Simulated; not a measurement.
# CuSn8O16 (cell with a defect): what the fields show

The calculation's input:

```
crystal:
  lattice:
    - [-4.8265175878, -4.8283675482, 0.0]
    - [-4.8265175878, 4.8283675482, 0.0]
    - [4.8265175878, 0.0, -6.4763333621]
  atoms:
    - { symbol: Sn, position: [0.125, 0.625, 0.25] }
    - { symbol: Sn, position: [0.875, 0.375, 0.75] }
    - { symbol: Sn, position: [0.625, 0.125, 0.25] }
    - { symbol: Sn, position: [0.375, 0.875, 0.75] }
    - { symbol: Sn, position: [0.75, 0.75, 0.5] }
    - { symbol: Sn, position: [0.5, 0.5, 0.0] }
    - { symbol: Sn, position: [0.25, 0.25, 0.5] }
    - { symbol: Sn, position: [0.0, 0.0, 0.0] }
    - { symbol: O, position: [0.4434210617, 0.7500826906, 0.5] }
    - { symbol: O, position: [0.1934210617, 0.5000826906, 0.0] }
    - { symbol: O, position: [0.9434210617, 0.2500826906, 0.5] }
    - { symbol: O, position: [0.6793048805, -0.0052671348, 0.0024476345] }
    - { symbol: O, position: [0.1250826906, 0.3184210617, 0.25] }
    - { symbol: O, position: [0.8622405046, 0.0650998909, 0.7375223733] }
    - { symbol: O, position: [0.6250826906, 0.8184210617, 0.25] }
    - { symbol: O, position: [0.3750826906, 0.5684210617, 0.75] }
    - { symbol: O, position: [0.1249173094, 0.9315789383, 0.25] }
    - { symbol: O, position: [0.8749173094, 0.6815789383, 0.75] }
    - { symbol: O, position: [0.6249173094, 0.4315789383, 0.25] }
    - { symbol: O, position: [0.375111462, 0.1668209446, 0.7438374426] }
    - { symbol: O, position: [0.0565789383, 0.7499173094, 0.5] }
    - { symbol: O, position: [0.8092515037, 0.493839346, -0.0134424777] }
    - { symbol: O, position: [0.5565789383, 0.2499173094, 0.5] }
    - { symbol: O, position: [0.3065789383, 0.9999173094, 0.0] }
    - { symbol: Cu, position: [0.7018502205, 0.2146421097, 0.8889102914], spin: 2.0 }
  host:
    lattice:
      - [4.8265175878, 0.0, 0.0]
      - [0.0, 4.8283675482, 0.0]
      - [0.0, 0.0, 3.2381666811]
    atoms:
      - { symbol: Sn, position: [0.5, 0.5, 0.5] }
      - { symbol: Sn, position: [0.0, 0.0, 0.0] }
      - { symbol: O, position: [0.3064962477, 0.3066616288, 0.0] }
      - { symbol: O, position: [0.8064962477, 0.1933383712, 0.5] }
      - { symbol: O, position: [0.1935037523, 0.8066616288, 0.5] }
      - { symbol: O, position: [0.6935037523, 0.6933383712, 0.0] }
basis:
  ecutwfc: 420
  xc_grid: 2
kpoints:
  mp_grid: { grid: [3, 3, 3], shift: [0.0, 0.0, 0.0] }
hamiltonian:
  xc: pbe
scf:
  occupations: { method: gaussian, width: 0.01 }
output:
  forces: true
  stress: false
  eigenvalues: true
  populations: true
  charged_corrections:
    defect_position: [0.6875, 0.1875, 0.875]
    epsilon: [[14.0283, 0.0, 0.0], [0.0, 14.0284, 0.0], [0.0, 0.0, 10.8953]]
  write_density: true
  write_potential: true
  elf: true
  volumetric_format: npy
magnetization:
  spin_polarized: true
relax:
  adjacent_minimum: "off"
  f_tol: 0.025
  max_steps: 45
```

Launched as:

```sh
dft run input.yaml --threads 4 --pin off --max-ram 10240MiB --backend cpu --events-out ev --progress --plain --runs-dir out
```

The fields are those of the run's last geometry, not of the input's.

The program warned that a starting moment wasn't kept; spin-polarised, but the moments vanished.

Computed with DFT PBE, scalar-relativistic, plane waves, PAW.

In a PAW calculation such maps are meaningful between the atoms, not at the nuclei.

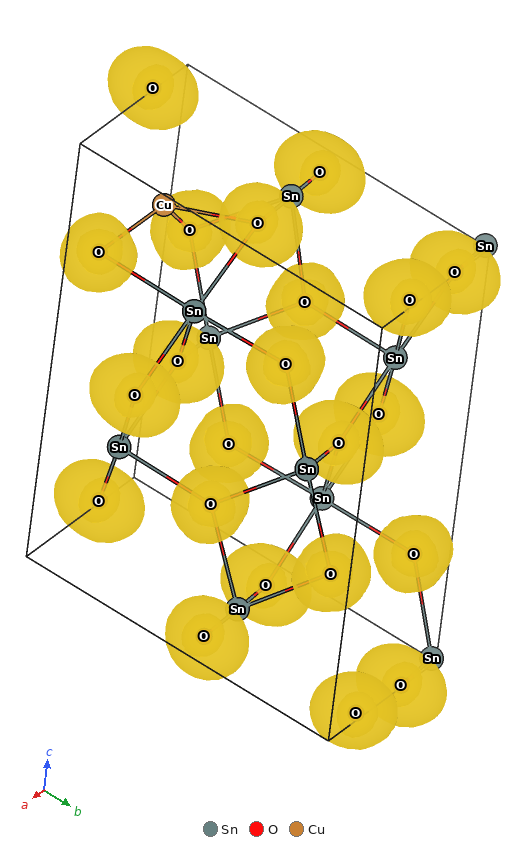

Figure 1. Isosurface of the electron localisation function at 0.75 (yellow), seen slightly off an axis. Core shells and regions of very low density are left out. Sticks mark near contacts.

What do the ELF domains correspond to?

At this value the surface marks out 16 regions wrapped around O (the valence shell of each), counted in one cell of 25 atoms. Any copies at cell faces, edges or corners count once.


Cu–O (2.04 Å): the ELF peaks at about 0.80 in the valence shell of O, 0.6 Å from its nucleus, and is about 0.15 at the midpoint; no shared electron pair shows on this line. Sn–O (2.04 Å): the ELF peaks at about 0.80 in the valence shell of O, 0.6 Å from its nucleus, and is about 0.25 at the midpoint: no shared electron pair shows on this line.

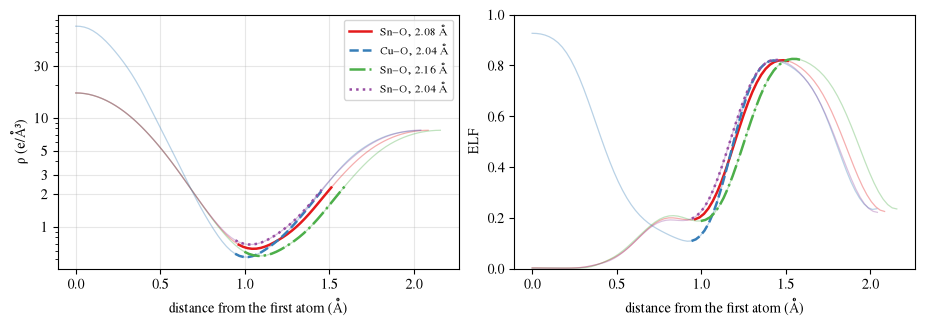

Figure 2. Valence electron density and electron localisation function along straight lines between neighbouring atoms. Thin, pale parts lie inside the atomic spheres.

Compare the contacts.

Sn–O (2.08 Å): ρ at the midpoint is about 0.63 e/Å³; the ELF peaks at about 0.80 in the valence shell of O, 0.6 Å from its nucleus, and is about 0.25 at the midpoint; no localised pair shows between them.
Cu–O (2.04 Å): ρ at the midpoint is about 0.53 e/Å³; the ELF peaks at about 0.80 in the valence shell of O, 0.6 Å from its nucleus, and is about 0.15 at the midpoint (no shared electron pair shows on this line).
Sn–O (2.16 Å): the density is about 0.54 e/Å³ at the midpoint; the ELF peaks at about 0.85 in the valence shell of O, 0.6 Å from its nucleus, and is about 0.20 at the midpoint (no localised pair shows between them).
Sn–O (2.04 Å): the density is about 0.69 e/Å³ at the midpoint; the ELF peaks at about 0.80 in the valence shell of O, 0.6 Å from its nucleus, and is about 0.25 at the midpoint; no shared electron pair shows on this line.

Does the calculation make it a metal, or give it a gap?

It has no gap at the Fermi level in this calculation.

Cost: the PBE relaxation behind this (25 atoms in its input) took 6.6 min on 4 threads of Arm Neoverse V2, with a peak memory of 1.7 GiB. The machine was shared, and the program was a development build.
